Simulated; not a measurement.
# Run report: PtSe₂, geometry relaxation (part 3 of 3)

The same run, continued: PtSe₂ (slab, 21 atoms in the cell); DFT PBE, scalar-relativistic, plane waves, PAW, no spin polarisation; cutoff 420 eV, 5×5×1 k-mesh, Gaussian smearing of 0.05 eV. The structure derives from an entry of the Crystallography Open Database. The input holds or restrains some coordinates. It belongs to a series of runs on one base structure; here: clean surface, atoms relaxed.

Geometry of the input (Å; fractional positions):
```
6.2843  0.0000  0.0000
2.9741  5.5360  0.0000
0.0000  0.0000  31.3589
Se 0.6636  0.9970  0.3189
Pt 0.4404  0.4404  0.3328
Se 0.2172  0.8838  0.3468
Se 0.1041  0.4374  0.3746
Pt 0.8808  0.8808  0.3885
Se 0.6576  0.3243  0.4025
Se 0.5445  0.8778  0.4303
Pt 0.3212  0.3212  0.4443
Se 0.0980  0.7647  0.4582
Se 0.9849  0.3182  0.4861
Pt 0.7616  0.7616  0.5000
Se 0.5384  0.2051  0.5139
Se 0.4253  0.7586  0.5418
Pt 0.2021  0.2021  0.5557
Se 0.9788  0.6455  0.5697
Se 0.8657  0.1990  0.5975
Pt 0.6425  0.6425  0.6115
Se 0.4192  0.0859  0.6254
Se 0.3061  0.6394  0.6532
Pt 0.0829  0.0829  0.6672
Se 0.8596  0.5263  0.6811
```

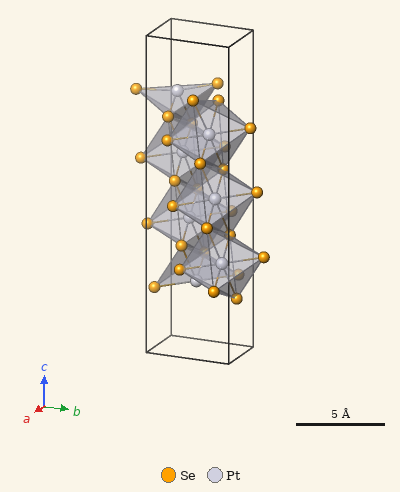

The geometry at step 4 of the log (polyhedral view of the cell of the calculation, with the vacuum cut short, seen slightly off an axis; polyhedra are completed across the faces of the cell).

### Output, continued
```
  k-point 12: bands = ["-97.5148", "-97.2821", "-97.2780", "-97.2477", "-97.1784", "-96.5679", "-96.4163", "-51.7955", "-51.7565", "-51.6562", "-51.5787", "-51.5327", "-51.5242", "-51.5227", "-51.5038", "-51.4819", "-51.4614", "-51.4440", "-51.4165", "-51.4068", "-51.3881", "-51.3193", "-51.0178", "-50.8150", "-50.7748", "-50.6694", "-50.6311", "-50.5410", "-46.8182", "-46.8148", "-46.8057", "-46.8014", "-46.7879", "-46.7814", "-46.7709", "-46.7530", "-46.7465", "-46.7443", "-46.7372", "-46.7370",
      "-46.7333", "-46.7026", "-46.6929", "-46.6810", "-46.6786", "-46.6770", "-46.6460", "-46.6447", "-46.5589", "-46.5585", "-46.5571", "-46.5547", "-46.5447", "-46.5426", "-46.5299", "-46.5276", "-46.5262", "-46.5257", "-46.4711", "-46.4683", "-46.4522", "-46.4437", "-46.4386", "-46.4325", "-46.4305", "-46.4237", "-46.4208", "-46.4197", "-46.4166", "-46.4153", "-46.4046", "-46.3864", "-46.3835", "-46.3827", "-46.3797", "-46.3747", "-46.3684", "-46.3647", "-45.9022", "-45.8753",
      "-45.8569", "-45.8547", "-45.8361", "-45.8309", "-45.8228", "-45.8075", "-45.7795", "-45.7759", "-45.7669", "-45.7640", "-45.7636", "-45.6973", "-45.6938", "-45.6929", "-45.6816", "-45.6518", "-45.6055", "-45.6009", "-12.5059", "-12.4399", "-12.2490", "-12.1490", "-11.8843", "-11.8317", "-11.7020", "-11.4722", "-11.4203", "-11.2316", "-10.9522", "-10.7698", "-10.6863", "-10.6531", "-4.9718", "-4.8098", "-4.4924", "-4.3633", "-4.1282", "-4.0461", "-3.9312", "-3.7951",
      "-3.7656", "-3.7163", "-3.6326", "-3.5814", "-3.4884", "-3.4550", "-3.4084", "-3.3391", "-3.2137", "-3.1261", "-3.0562", "-2.9753", "-2.8555", "-2.5999", "-2.5543", "-2.5241", "-2.3490", "-2.2303", "-2.2192", "-2.1185", "-2.0214", "-1.9166", "-1.8537", "-1.6647", "-1.5464", "-1.3725", "-1.2941", "-1.2473", "-1.2165", "-1.1391", "-1.0783", "-1.0350", "-0.9712", "-0.8472", "-0.7797", "-0.7329", "-0.6417", "-0.5114", "-0.3945", "-0.3072",
      "-0.1722", "-0.0762", "0.0397", "0.1485", "0.2401", "0.3252", "0.4308", "0.6148", "0.7120", "0.8935", "1.0429", "1.1000", "1.3401", "1.4345", "1.6406", "1.7696", "2.1596", "2.4225", "2.6416", "2.7803", "2.8705", "3.0460", "3.1853", "3.2727", "3.4498", "3.5679", "3.6823", "3.7772", "3.8284", "5.5537", "6.0339", "6.3128", "6.5682", "6.6788", "6.7986", "6.8711", "7.4867", "7.6000", "7.6934", "7.7402",
      "7.8333", "7.9716", "8.1378", "8.1863", "8.4393", "8.5213", "8.5886", "8.6647", "8.8191", "8.9382"]
--- Relaxed structure (7 steps of the walk, 7 accepted, 0 SCFs on fresh bases) ---
  F+E_penalty+E_count = -164232.15765727 eV   max|allowed force component| = 3.371e-2 eV/Å
  atoms:
    - { symbol: Se, position: [0.66364092, 0.9969742600000001, 0.3188886136] }
    - { symbol: Pt, position: [0.4404101199999999, 0.44041012000000007, 0.33282025649999997] }
    - { symbol: Se, position: [0.21717931999999984, 0.8838459800000001, 0.3467518995] }
    - { symbol: Se, position: [0.10405104999999998, 0.4373843800000001, 0.3746151947] }
    - { symbol: Pt, position: [0.8808202399999998, 0.8808202400000001, 0.3885468376999999] }
    - { symbol: Se, position: [0.6575894399999997, 0.32425611, 0.4024784806] }
    - { symbol: Se, position: [0.5444611699999999, 0.8777945000000001, 0.4303417759] }
    - { symbol: Pt, position: [0.32123036, 0.32123036000000005, 0.44427341879999993] }
    - { symbol: Se, position: [0.09799955999999999, 0.76466623, 0.4582050618] }
    - { symbol: Se, position: [0.9848712899999998, 0.31820462, 0.4860683571] }
    - { symbol: Pt, position: [0.7606018384551341, 0.7625787233184459, 0.5018882593503882] }
    - { symbol: Se, position: [0.5380117939729164, 0.2078805712081601, 0.5161541588183529] }
    - { symbol: Se, position: [0.4178707562080773, 0.759129567115827, 0.5457330622842649] }
    - { symbol: Pt, position: [0.19896407506487407, 0.20521634397186364, 0.559827836875804] }
    - { symbol: Se, position: [0.9840011698341165, 0.6520729873890357, 0.5726587661173318] }
    - { symbol: Se, position: [0.8446667203465091, 0.2121212488341161, 0.6011364223684508] }
    - { symbol: Pt, position: [0.6421939581620157, 0.6554734645752479, 0.6155987621987105] }
    - { symbol: Se, position: [0.43632692093407127, 0.09748548727568225, 0.6299092354015666] }
    - { symbol: Se, position: [0.30761052214613815, 0.6688859547522699, 0.6670080726489405] }
    - { symbol: Pt, position: [0.0914517050986936, 0.10324452139249837, 0.6669949169476422] }
    - { symbol: Se, position: [0.8919693118403915, 0.5324980501377958, 0.6825534193082462] }
```

### Trajectory as extended XYZ (Å, eV, eV/Å), 7 frames, from step=1 to step=7
```
21
Lattice="6.2843 0.0000 0.0000 2.9741 5.5360 0.0000 0.0000 0.0000 31.3589" Properties=species:S:1:pos:R:3:forces:R:3 step=1 energy=-164231.73062
Se    7.1356    5.5192   10.0000   -0.0803   0.7344  -0.2291
Pt    4.0775    2.4381   10.4369   -0.2323  -0.2715   0.9682
Se    3.9934    4.8929   10.8738    0.4302  -0.6379  -0.8478
Se    1.9547    2.4213   11.7475   -0.3404   0.0530  -0.6488
Pt    8.1549    4.8762   12.1844   -0.0450  -0.0315   0.1856
Se    5.0968    1.7951   12.6213    0.7240   0.1438  -0.3199
Se    6.0321    4.8594   13.4951   -0.7006  -0.2385  -0.4117
Pt    2.9741    1.7783   13.9319    0.1014   0.1761  -0.4788
Se    2.8900    4.2332   14.3688    0.4910   0.3433   0.1155
Se    7.1356    1.7616   15.2426   -0.4555  -0.1562  -0.2630
Pt    7.0515    4.2164   15.6795    0.0000   0.0000   0.0000
Se    3.9934    1.1353   16.1163    0.4555   0.1562   0.2630
Se    4.9287    4.1997   16.9901   -0.4910  -0.3433  -0.1155
Pt    1.8706    1.1185   17.4270   -0.1014  -0.1761   0.4788
Se    8.0709    3.5734   17.8639    0.7006   0.2385   0.4117
Se    6.0321    1.1018   18.7376   -0.7240  -0.1438   0.3199
Pt    5.9481    3.5566   19.1745    0.0450   0.0315  -0.1856
Se    2.8900    0.4755   19.6114    0.3403  -0.0530   0.6488
Se    3.8253    3.5399   20.4852   -0.4302   0.6379   0.8478
Pt    0.7672    0.4588   20.9220    0.2323   0.2715  -0.9682
Se    6.9675    2.9136   21.3589    0.0803  -0.7344   0.2291
21
Lattice="6.2843 0.0000 0.0000 2.9741 5.5360 0.0000 0.0000 0.0000 31.3589" Properties=species:S:1:pos:R:3:forces:R:3 step=2 energy=-164232.07749
Se    7.1356    5.5192   10.0000   -0.0889   0.7192  -0.2060
Pt    4.0775    2.4381   10.4369   -0.3001  -0.2649   0.9219
Se    3.9934    4.8929   10.8738    0.4571  -0.6136  -0.8140
Se    1.9547    2.4213   11.7475   -0.3028   0.0318  -0.6301
Pt    8.1549    4.8762   12.1844   -0.0638  -0.0592   0.2168
Se    5.0968    1.7951   12.6213    0.7506   0.1346  -0.1958
Se    6.0321    4.8594   13.4951   -0.5836  -0.2692  -0.0073
Pt    2.9741    1.7783   13.9319    0.1996   0.1706  -0.1471
Se    2.8900    4.2332   14.3688    0.3084   0.3456   0.2779
Se    7.1356    1.7616   15.2426   -0.3650  -0.1024   0.2651
Pt    7.0496    4.2208   15.7302    0.1037  -0.0200  -0.0896
Se    4.0060    1.1616   16.1816   -0.1033  -0.2084   0.0430
Se    4.8514    4.1487   16.9999    0.1749   0.2644   0.2618
Pt    1.8356    1.0939   17.5232    0.1406   0.0910  -0.1659
Se    8.1528    3.5970   17.9557   -0.3405  -0.3277  -0.0040
Se    5.8673    1.0950   18.7305    0.1963   0.1753   0.0986
Pt    5.9292    3.5564   19.2023    0.0001   0.0424   0.1283
Se    3.0041    0.4749   19.7003   -0.2710  -0.1795   0.0631
Se    3.8072    3.6190   20.6620    0.0627   0.1909   0.1318
Pt    0.7936    0.5084   20.7956    0.0170  -0.1300   0.0668
Se    6.9656    2.8444   21.3954    0.0077   0.0094  -0.2149
21
Lattice="6.2843 0.0000 0.0000 2.9741 5.5360 0.0000 0.0000 0.0000 31.3589" Properties=species:S:1:pos:R:3:forces:R:3 step=3 energy=-164232.13895
Se    7.1356    5.5192   10.0000   -0.0843   0.7222  -0.2013
Pt    4.0775    2.4381   10.4369   -0.3002  -0.2620   0.9245
Se    3.9934    4.8929   10.8738    0.4584  -0.6165  -0.8159
Se    1.9547    2.4213   11.7475   -0.2837   0.0295  -0.6282
Pt    8.1549    4.8762   12.1844   -0.0711  -0.0680   0.2383
Se    5.0968    1.7951   12.6213    0.7421   0.1336  -0.1772
Se    6.0321    4.8594   13.4951   -0.5361  -0.3043   0.0548
Pt    2.9741    1.7783   13.9319    0.1846   0.1339  -0.0353
Se    2.8900    4.2332   14.3688    0.2601   0.3156   0.3435
Se    7.1356    1.7616   15.2426   -0.3570  -0.1273   0.3720
Pt    7.0470    4.2147   15.7390   -0.0375   0.0388   0.1269
Se    3.9785    1.1426   16.2010   -0.0130  -0.0076   0.0151
Se    4.8795    4.1860   17.0858   -0.1112   0.0408   0.0355
Pt    1.8217    1.1172   17.5607    0.0413   0.0200  -0.0223
Se    8.0727    3.5904   18.0073   -0.0008  -0.0540  -0.1019
Se    5.8778    1.1437   18.8305   -0.0055   0.0088  -0.0194
Pt    5.8933    3.5935   19.3114    0.1049   0.0251  -0.1147
Se    2.9421    0.5031   19.7823   -0.0554  -0.0339  -0.0156
Se    3.8003    3.6721   20.8222    0.0150   0.0464   0.0625
Pt    0.7644    0.5490   20.9145    0.0246  -0.1104  -0.0059
Se    6.9511    2.8883   21.4804    0.0250   0.0689  -0.0361
21
Lattice="6.2843 0.0000 0.0000 2.9741 5.5360 0.0000 0.0000 0.0000 31.3589" Properties=species:S:1:pos:R:3:forces:R:3 step=4 energy=-164232.14642
Se    7.1356    5.5192   10.0000   -0.0897   0.7176  -0.1816
Pt    4.0775    2.4381   10.4369   -0.2989  -0.2633   0.9214
Se    3.9934    4.8929   10.8738    0.4613  -0.6063  -0.8293
Se    1.9547    2.4213   11.7475   -0.2956   0.0249  -0.6445
Pt    8.1549    4.8762   12.1844   -0.0659  -0.0732   0.2341
Se    5.0968    1.7951   12.6213    0.7489   0.1367  -0.1786
Se    6.0321    4.8594   13.4951   -0.5830  -0.3066   0.0809
Pt    2.9741    1.7783   13.9319    0.2064   0.1601  -0.0425
Se    2.8900    4.2332   14.3688    0.2149   0.3273   0.3330
Se    7.1356    1.7616   15.2426   -0.4011  -0.1341   0.2823
Pt    7.0338    4.2185   15.7405    0.0235  -0.0155  -0.1203
Se    3.9944    1.1422   16.1944   -0.0162   0.0298  -0.0460
Se    4.8538    4.2019   17.1110    0.1053  -0.0948  -0.0613
Pt    1.8466    1.1271   17.5430   -0.0218  -0.0107   0.0722
Se    8.1062    3.5922   17.9332   -0.0032   0.0834   0.1907
Se    5.9296    1.1602   18.8514   -0.0372   0.0024  -0.0333
Pt    5.9667    3.6158   19.2919   -0.0412  -0.0124   0.0380
Se    3.0029    0.5171   19.7456    0.0659   0.0986  -0.0015
Se    3.9496    3.7057   20.9509   -0.0494  -0.0441  -0.0674
Pt    0.8633    0.5705   20.9233    0.0151  -0.0609   0.0287
Se    7.1086    2.9363   21.4211    0.0620   0.0413   0.0251
21
Lattice="6.2843 0.0000 0.0000 2.9741 5.5360 0.0000 0.0000 0.0000 31.3589" Properties=species:S:1:pos:R:3:forces:R:3 step=5 energy=-164232.15490
Se    7.1356    5.5192   10.0000   -0.0893   0.7188  -0.1870
Pt    4.0775    2.4381   10.4369   -0.2999  -0.2650   0.9200
Se    3.9934    4.8929   10.8738    0.4607  -0.6072  -0.8250
Se    1.9547    2.4213   11.7475   -0.2940   0.0258  -0.6413
Pt    8.1549    4.8762   12.1844   -0.0687  -0.0706   0.2359
Se    5.0968    1.7951   12.6213    0.7492   0.1377  -0.1783
Se    6.0321    4.8594   13.4951   -0.5580  -0.3113   0.0757
Pt    2.9741    1.7783   13.9319    0.1986   0.1539  -0.0567
Se    2.8900    4.2332   14.3688    0.2462   0.3254   0.3282
Se    7.1356    1.7616   15.2426   -0.3748  -0.1184   0.3221
Pt    7.0429    4.2187   15.7398    0.0007   0.0073  -0.0293
Se    3.9918    1.1454   16.1928   -0.0004   0.0115  -0.0144
Se    4.8701    4.1984   17.0985    0.0119  -0.0146  -0.0019
Pt    1.8448    1.1289   17.5490   -0.0008  -0.0052   0.0234
Se    8.1046    3.5996   17.9614   -0.0001   0.0110   0.0298
Se    5.9182    1.1609   18.8400   -0.0067   0.0013  -0.0042
Pt    5.9527    3.6155   19.2946    0.0106  -0.0158  -0.0045
Se    2.9972    0.5221   19.7529    0.0033   0.0219   0.0049
Se    3.9025    3.6926   20.8942   -0.0279   0.0064   0.0090
Pt    0.8430    0.5633   20.9134   -0.0064  -0.0324   0.0029
Se    7.0810    2.9261   21.4305    0.0454   0.0194  -0.0091
21
Lattice="6.2843 0.0000 0.0000 2.9741 5.5360 0.0000 0.0000 0.0000 31.3589" Properties=species:S:1:pos:R:3:forces:R:3 step=6 energy=-164232.15640
Se    7.1356    5.5192   10.0000   -0.0901   0.7190  -0.1854
Pt    4.0775    2.4381   10.4369   -0.3013  -0.2664   0.9182
Se    3.9934    4.8929   10.8738    0.4616  -0.6056  -0.8250
Se    1.9547    2.4213   11.7475   -0.2941   0.0245  -0.6432
Pt    8.1549    4.8762   12.1844   -0.0691  -0.0705   0.2358
Se    5.0968    1.7951   12.6213    0.7512   0.1388  -0.1767
Se    6.0321    4.8594   13.4951   -0.5556  -0.3133   0.0785
Pt    2.9741    1.7783   13.9319    0.1978   0.1568  -0.0635
Se    2.8900    4.2332   14.3688    0.2540   0.3279   0.3237
Se    7.1356    1.7616   15.2426   -0.3676  -0.1123   0.3340
Pt    7.0451    4.2201   15.7393   -0.0002   0.0001  -0.0111
Se    3.9940    1.1479   16.1906    0.0009   0.0035  -0.0074
Se    4.8759    4.1990   17.1031   -0.0013   0.0027   0.0020
Pt    1.8498    1.1314   17.5515    0.0008  -0.0056   0.0130
Se    8.1106    3.6039   17.9618    0.0025  -0.0038   0.0046
Se    5.9243    1.1637   18.8434    0.0032   0.0047   0.0027
Pt    5.9631    3.6186   19.2979    0.0095  -0.0071  -0.0001
Se    3.0083    0.5274   19.7531    0.0013   0.0043   0.0021
Se    3.9101    3.6941   20.9015   -0.0258   0.0031   0.0076
Pt    0.8554    0.5640   20.9144   -0.0093  -0.0076   0.0000
Se    7.1146    2.9316   21.4228    0.0318   0.0067  -0.0099
21
Lattice="6.2843 0.0000 0.0000 2.9741 5.5360 0.0000 0.0000 0.0000 31.3589" Properties=species:S:1:pos:R:3:forces:R:3 step=7 energy=-164232.15766
Se    7.1356    5.5192   10.0000   -0.0909   0.7205  -0.1827
Pt    4.0775    2.4381   10.4369   -0.3040  -0.2694   0.9160
Se    3.9934    4.8929   10.8738    0.4627  -0.6036  -0.8239
Se    1.9547    2.4213   11.7475   -0.2933   0.0227  -0.6475
Pt    8.1549    4.8762   12.1844   -0.0692  -0.0710   0.2347
Se    5.0968    1.7951   12.6213    0.7548   0.1411  -0.1738
Se    6.0321    4.8594   13.4951   -0.5569  -0.3175   0.0843
Pt    2.9741    1.7783   13.9319    0.1988   0.1595  -0.0735
Se    2.8900    4.2332   14.3688    0.2627   0.3300   0.3172
Se    7.1356    1.7616   15.2426   -0.3574  -0.1090   0.3485
Pt    7.0478    4.2216   15.7387    0.0028  -0.0039   0.0052
Se    3.9993    1.1508   16.1860    0.0012  -0.0036   0.0015
Se    4.8837    4.2025   17.1136   -0.0068   0.0113   0.0067
Pt    1.8607    1.1361   17.5556   -0.0041   0.0081  -0.0032
Se    8.1230    3.6099   17.9580    0.0080  -0.0030  -0.0164
Se    5.9390    1.1743   18.8510    0.0047  -0.0026   0.0097
Pt    5.9851    3.6287   19.3045    0.0108  -0.0004   0.0029
Se    3.0319    0.5397   19.7533    0.0065  -0.0243  -0.0039
Se    3.9224    3.7029   20.9166   -0.0173  -0.0055   0.0026
Pt    0.8818    0.5716   20.9162   -0.0101   0.0337  -0.0029
Se    7.1891    2.9479   21.4041   -0.0029  -0.0130  -0.0014
```

### Summary

| quantity | value |
| --- | --- |
| outcome | converged under the restraints of the input |
| electrons treated | 350 |
| free energy | −164232.1577 eV |
| work function, top face | 5.22 eV |
| work function, bottom face | 5.21 eV |
| Fermi energy | 1.851 eV |
| gap on the k-point mesh | none (metallic) |
| final volume | 1090.96 Å³ |
| work function (upper face) | 5.22 eV |
| largest force (length of the vector) at the end, held atoms and coordinates included | 1.121 eV/Å |
| wall time | 16 min (CPU time 65 min) |
| peak memory | 5.2 GiB |

### Notes

Spin–orbit coupling is left out, which matters for Pt.

Hardware used: 4 threads of Arm Neoverse V1. The host was shared with other jobs. The program was a development build.
